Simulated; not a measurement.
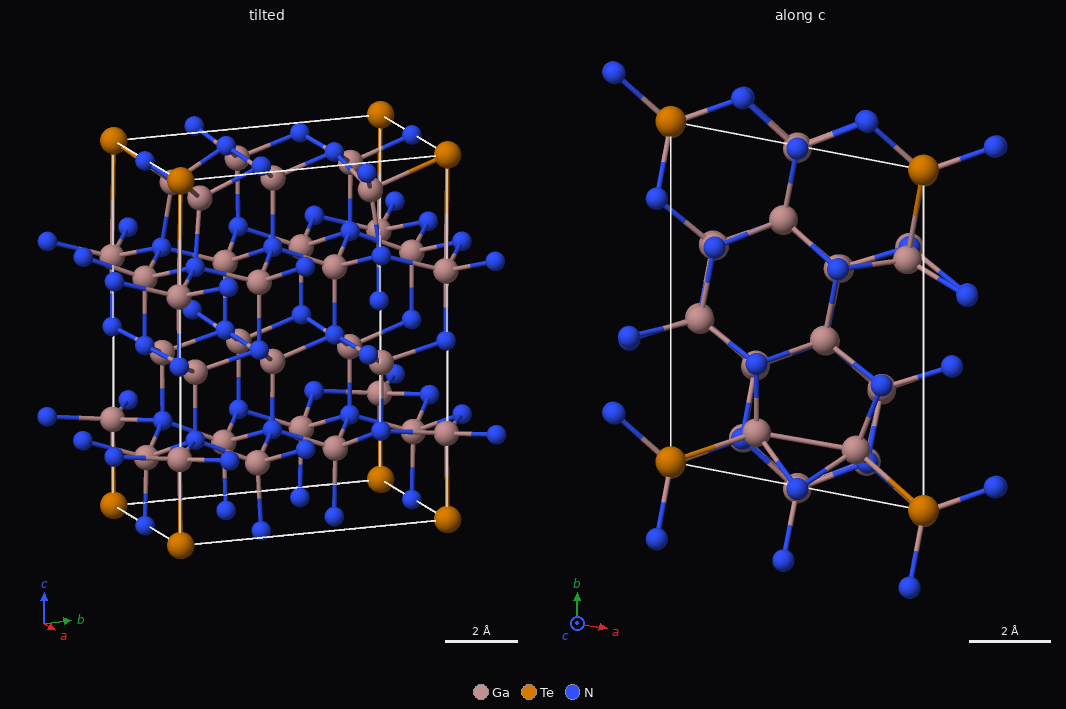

Ball-and-stick drawing of the structure, looking slightly off an axis and along the c axis. The wireframe shows the cell (the run's own, in a reduced setting). Some neighbours outside the box are added.

Contacts drawn as bonds: Ga–Ga up to 2.59 Å, Ga–N up to 2.42 Å, Ga–Te up to 3.38 Å (cut-off distances).

The composition is Ga24TeN23.

Question: To which atoms is each N bonded?

Answer: Each N has four Ga at about 1.9 to 2.0 Å.

Question: Does the bonding give isolated units, chains, sheets or a framework?

Answer: The bonds build a three-dimensional framework.

The structure comes from a structure as deposited in the Crystallography Open Database, repeated into a supercell with a point defect put in. The atoms were relaxed in a fixed cell with DFT, PBE, plane-wave PAW, scalar-relativistic.

At this level of theory the run's own cell isn't at rest (compressed, at 17 GPa), so its distances can differ from those at equilibrium, the more so the softer the solid.

The run behind this (48 atoms in its input) took 24 min of wall time on 4 threads of Arm Neoverse V2, with a peak memory of 5.6 GiB. Command: `dft run input.yaml --threads 4 --pin off --max-ram 10240MiB --backend cpu --events-out ev --progress --plain --runs-dir out`. The host was shared, so the time is rough. The program was a development build.
